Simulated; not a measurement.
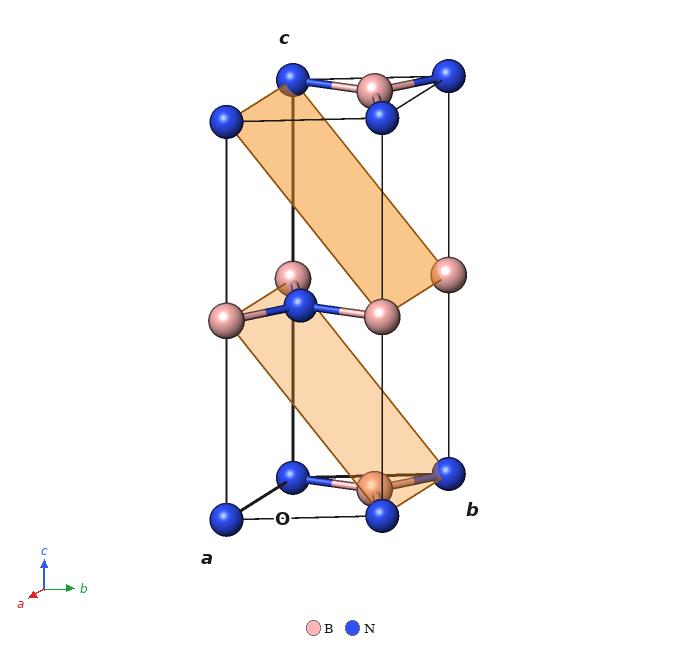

Crystal: BN, a calculation's input that goes back to an entry of the Crystallography Open Database (an earlier step may have relaxed or displaced it). Every member of one family of equally spaced planes, hx + ky + lz = a whole number, that cuts the unit cell is shaded (one member passes through the origin O, touching the cell only at an edge or corner). All values are computed from the atomic coordinates in the standard setting (tolerance 0.002 Å).

a = 2.510 Å, b = 2.510 Å, c = 6.690 Å, α = 90.00°, β = 90.00°, γ = 120.00°.

### What are the Miller indices?

(0 1 2), in four indices (0 1 −1 2); the opposite sign names the same planes. The member next to the origin meets the axes a never, b at 1, c at 1/2.

### What is the spacing?

d = 1.823 Å.

### Which atoms of the cell lie in these planes (within 0.03 Å)?

1 of the 2 B, 1 of the 2 N.

### The space group is P-6m2, No. 187. How many reflections hkl are equivalent to this one (itself included), and does it occur?

12 reflections are equivalent in the Laue class 6/mmm. The space group allows the reflection.

The PBE+D3(BJ) single point behind this (4 atoms in its input) took 1.1 s (wall time) on one thread (processor not recorded). The program was a development build.
